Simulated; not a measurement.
**NaAl24N24 (cell with a defect): density, localisation and related maps**

Input

```
crystal:
  lattice:
    - [3.1302084199, -5.4216800216, 5.0180433219]
    - [3.1302084199, 5.4216800216, 5.0180433219]
    - [-6.2604168399, 0.0, 5.0180433219]
  atoms:
    - { symbol: Al, position: [0.6664114086, 0.3330780753, 0.499744742] }
    - { symbol: Al, position: [0.999744742, 0.6664114086, 0.8330780753] }
    - { symbol: Al, position: [0.3330780753, 0.499744742, 0.6664114086] }
    - { symbol: Al, position: [0.8330780753, 0.499744742, 0.1664114086] }
    - { symbol: Al, position: [0.1664114086, 0.3330780753, 0.999744742], spin: 0.143 }
    - { symbol: Al, position: [0.499744742, 0.6664114086, 0.3330780753] }
    - { symbol: Al, position: [0.8330780753, 0.999744742, 0.6664114086] }
    - { symbol: Al, position: [0.1664114086, 0.8330780753, 0.499744742] }
    - { symbol: Al, position: [0.499744742, 0.1664114086, 0.8330780753] }
    - { symbol: Al, position: [0.6664114086, 0.8330780753, 0.999744742] }
    - { symbol: Al, position: [0.999744742, 0.1664114086, 0.3330780753], spin: 0.143 }
    - { symbol: Al, position: [0.3330780753, 0.999744742, 0.1664114086], spin: 0.143 }
    - { symbol: Al, position: [0.6664114086, 0.499744742, 0.8330780753] }
    - { symbol: Al, position: [0.999744742, 0.8330780753, 0.1664114086] }
    - { symbol: Al, position: [0.3330780753, 0.6664114086, 0.999744742] }
    - { symbol: Al, position: [0.8330780753, 0.6664114086, 0.499744742] }
    - { symbol: Al, position: [0.1664114086, 0.499744742, 0.3330780753] }
    - { symbol: Al, position: [0.499744742, 0.8330780753, 0.6664114086] }
    - { symbol: Al, position: [0.8330780753, 0.1664114086, 0.999744742] }
    - { symbol: Al, position: [0.1664114086, 0.999744742, 0.8330780753] }
    - { symbol: Al, position: [0.499744742, 0.3330780753, 0.1664114086] }
    - { symbol: Al, position: [0.6664114086, 0.999744742, 0.3330780753] }
    - { symbol: Al, position: [0.999744742, 0.3330780753, 0.6664114086] }
    - { symbol: Al, position: [0.3330780753, 0.1664114086, 0.499744742] }
    - { symbol: "N", position: [0.7935885914, 0.460255258, 0.6269219247] }
    - { symbol: "N", position: [0.1269219247, 0.7935885914, 0.960255258] }
    - { symbol: "N", position: [0.460255258, 0.6269219247, 0.7935885914] }
    - { symbol: "N", position: [0.960255258, 0.6269219247, 0.2935885914] }
    - { symbol: "N", position: [0.2935885914, 0.460255258, 0.1269219247] }
    - { symbol: "N", position: [0.6269219247, 0.7935885914, 0.460255258] }
    - { symbol: "N", position: [0.960255258, 0.1269219247, 0.7935885914] }
    - { symbol: "N", position: [0.2935885914, 0.960255258, 0.6269219247] }
    - { symbol: "N", position: [0.6269219247, 0.2935885914, 0.960255258] }
    - { symbol: "N", position: [0.7935885914, 0.960255258, 0.1269219247] }
    - { symbol: "N", position: [0.1269219247, 0.2935885914, 0.460255258] }
    - { symbol: "N", position: [0.460255258, 0.1269219247, 0.2935885914] }
    - { symbol: "N", position: [0.460255258, 0.2935885914, 0.6269219247] }
    - { symbol: "N", position: [0.7935885914, 0.6269219247, 0.960255258] }
    - { symbol: "N", position: [0.1269219247, 0.460255258, 0.7935885914] }
    - { symbol: "N", position: [0.6269219247, 0.460255258, 0.2935885914] }
    - { symbol: "N", position: [0.960255258, 0.2935885914, 0.1269219247], spin: 0.143 }
    - { symbol: "N", position: [0.2935885914, 0.6269219247, 0.460255258] }
    - { symbol: "N", position: [0.6269219247, 0.960255258, 0.7935885914] }
    - { symbol: "N", position: [0.960255258, 0.7935885914, 0.6269219247] }
    - { symbol: "N", position: [0.2935885914, 0.1269219247, 0.960255258], spin: 0.143 }
    - { symbol: "N", position: [0.460255258, 0.7935885914, 0.1269219247] }
    - { symbol: "N", position: [0.7935885914, 0.1269219247, 0.460255258] }
    - { symbol: "N", position: [0.1269219247, 0.960255258, 0.2935885914], spin: 0.143 }
    - { symbol: Na, position: [0.1527777778, 0.1527777778, 0.1527777778], spin: 0.143 }
  host:
    lattice:
      - [3.1302084199, 0.0, 0.0]
      - [-1.56510421, 2.7108400108, 0.0]
      - [0.0, 0.0, 5.0180433219]
    atoms:
      - { symbol: Al, position: [0.6666666667, 0.3333333333, 0.4992342259] }
      - { symbol: Al, position: [0.3333333333, 0.6666666667, 0.9992342259] }
      - { symbol: "N", position: [0.6666666667, 0.3333333333, 0.8807657741] }
      - { symbol: "N", position: [0.3333333333, 0.6666666667, 0.3807657741] }
basis:
  ecutwfc: 420
  xc_grid: 2
kpoints:
  mp_grid: { grid: [2, 2, 2], shift: [0.5, 0.5, 0.5] }
hamiltonian:
  xc: pbe
scf:
  occupations: { method: gaussian, width: 0.01 }
output:
  forces: true
  stress: false
  eigenvalues: true
  populations: true
  charged_corrections:
    defect_position: [0.15277778, 0.15277778, 0.15277778]
    epsilon: [[8.2944, 0.0, 0.0], [0.0, 8.2944, 0.0], [0.0, 0.0, 9.8365]]
  write_density: true
  write_potential: true
  elf: true
  volumetric_format: npy
magnetization:
  spin_polarized: true
relax:
  adjacent_minimum: "off"
  f_tol: 0.025
  max_steps: 45
```

Run with:

```sh
dft run input.yaml --threads 4 --pin off --max-ram 6144MiB --backend cpu --events-out ev --progress --plain --runs-dir out
```

The fields are those of the relaxed geometry.

Spin-polarised.

The calculation used DFT PBE, scalar-relativistic, plane waves, PAW.

Core electrons are frozen (PAW), and the valence fields are smoothed inside the atomic spheres.

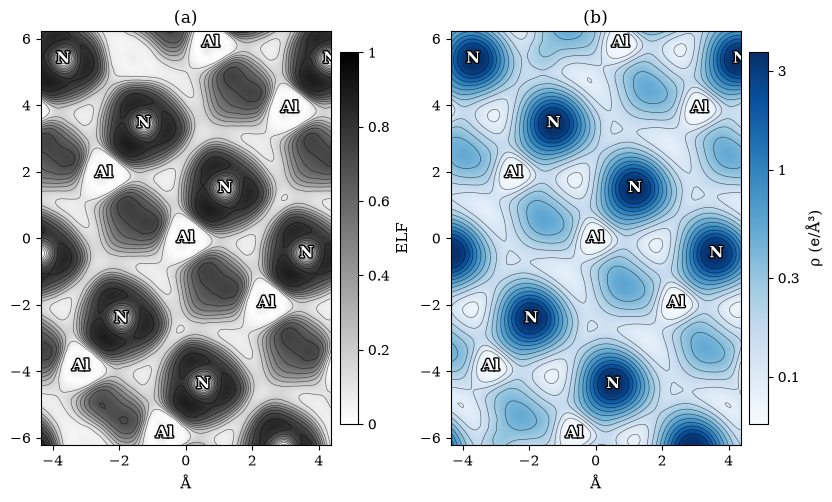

Figure 1. (a) electron localisation function; (b) valence electron density on the (101̄) plane of the calculation cell.

Read the bonding off the picture.

- Atoms in the plane: Al and N.
- Atoms just off the plane (Al, 0.9 Å away, N, 0.9 Å away and Na, 0.9 Å away) can leave unmarked features too.
- Al–N (1.88 Å): the density is about 0.7 e/Å³ at the midpoint; the ELF peaks at about 0.90 between the atoms (a polar covalent bond).
- Al–N (1.91 Å): the density is about 0.65 e/Å³ at the midpoint; the ELF peaks at about 0.90 between the atoms, as expected for a polar covalent bond.
- Between the atoms the lowest density in this plane is 0.08 e/Å³.

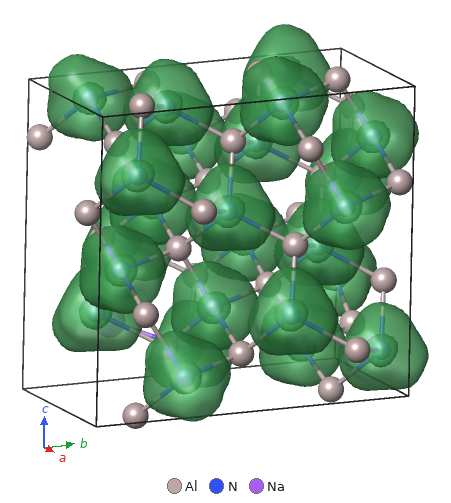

Figure 2. Isosurface of the ELF at 0.65 (green), seen slightly off an axis. Core shells and regions of very low density are left out. Sticks mark near contacts.

Describe the localisation domains.

At this value the surface marks out 24 regions on N in which the atom's valence shell and bonds are merged, counted in one cell of 49 atoms. Any copies at cell faces, edges or corners count once. Along the contacts the grid gives the following. Al–N (1.82 Å): the ELF peaks at about 0.90 in the valence shell of N, 0.7 Å from its nucleus, and is about 0.85 at the midpoint. Na–N (2.11 Å): the ELF peaks at about 0.80 in the valence shell of N, 0.7 Å from its nucleus, and is about 0.20 at the midpoint (a largely ionic contact).

The PBE relaxation behind this (49 atoms in its input) took 2.3 min of wall time on 4 threads of Arm Neoverse V2, with a peak memory of 1.7 GiB. The machine was shared with other jobs. The program was a development build.
